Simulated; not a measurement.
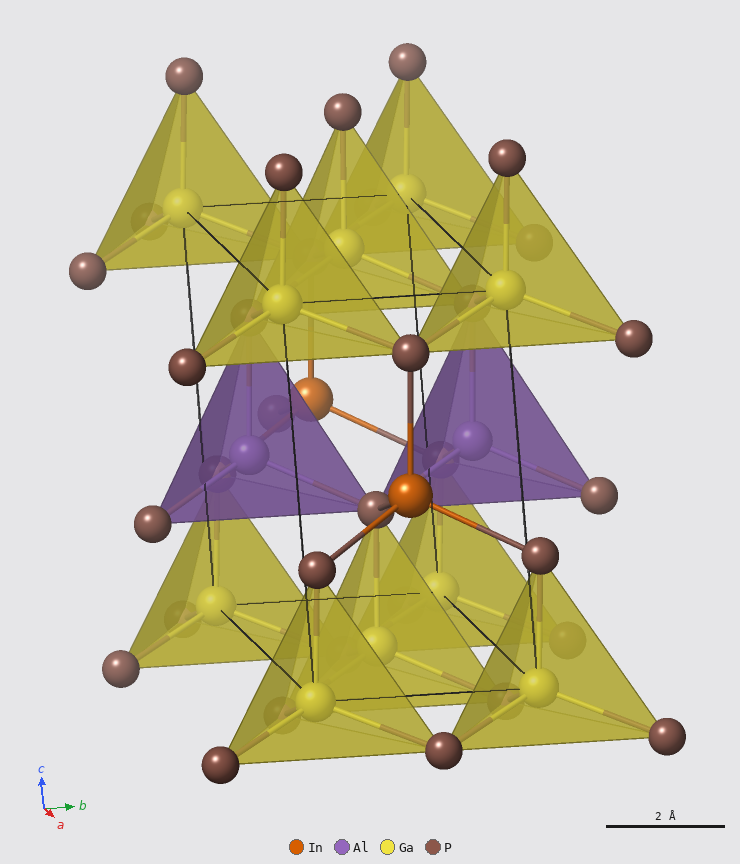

An orthographic polyhedral view of the structure, slightly off an axis. The parallelepiped is the conventional unit cell. Some atoms of the next cells are drawn as well.

AlInGa2P4, space group Pm (No. 6), a = 6.83 Å, b = 3.94 Å, c = 6.84 Å, α = 90.00°, β = 109.46°, γ = 90.00°.

Electronic-structure method: unnamed code, DFT r2SCAN, scalar-relativistic, plane waves, PAW. Parameters: plane-wave cutoff 500 eV, k-points about 0.24 Å⁻¹ apart, Gaussian smearing of 0.02 eV, no spin polarisation.

Question: What is the band gap, if any?

Answer: A semiconductor at this level, with a gap of 1.60 eV on the k-mesh (the true edges may lie between mesh points, so the gap can be somewhat smaller).

The starting point was a structure listed in the Materials Project, with elements exchanged, so it need not be a known form of the compound. The final geometry of a relaxation with the program, DFT r2SCAN, scalar-relativistic, plane waves, PAW is shown.

Time and hardware: the r2SCAN cell relaxation behind this (16 atoms in its input) took 13 min on 2 threads of virtual AMD Turin (Zen 5), with a peak memory of 2.8 GiB. The host was shared, and the program was a development build.
